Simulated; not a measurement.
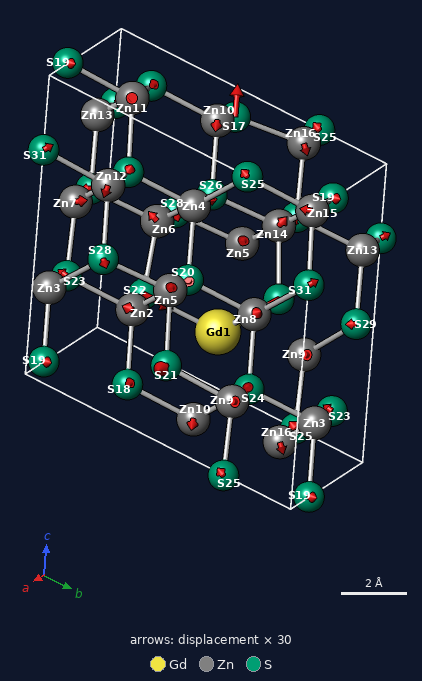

This is a relaxation of a defect cell of composition GdZn15S16 (cell charge +1). The starting structure is drawn; red arrows show the displacements, magnified 30 times.

Style: ball-and-stick. Shown: the cell of the calculation, slightly off an axis.

These are results of DFT PBE, scalar-relativistic, plane waves, PAW, not measurements. Settings: plane-wave cutoff 420 eV; k-point mesh 2 × 2 × 2; occupations gaussian; smearing width 0.02 eV; mesh shifted by (0.5, 0.5, 0.5); collinear spin; atoms relaxed in a fixed cell; force threshold 0.03 eV/Å; at most 40 steps.

Which element moves most?

Sulfur: up to 0.036 Å, against 0.014 Å for zinc.

Describe the change and its energy.

The energy falls by 49.8 meV per cell of the calculation in 2 geometry steps. The largest force component goes from 0.24 to 0.029 eV/Å. The largest moves, 0.036 Å, are those of S atoms. By element the largest moves are S 0.036 Å, Zn 0.014 Å. Gd stays in place. The cell stays as it was. Some distances before and after: Gd–S 2.644 → 2.608 Å, S–Zn 2.342 → 2.359 Å. Cost: 55 s on 8 threads of Arm Neoverse V2, on a shared host, peak memory 2.5 GiB.

Limits of the set-up: the cell is charged, on a uniform background, and energies carry no finite-size correction.
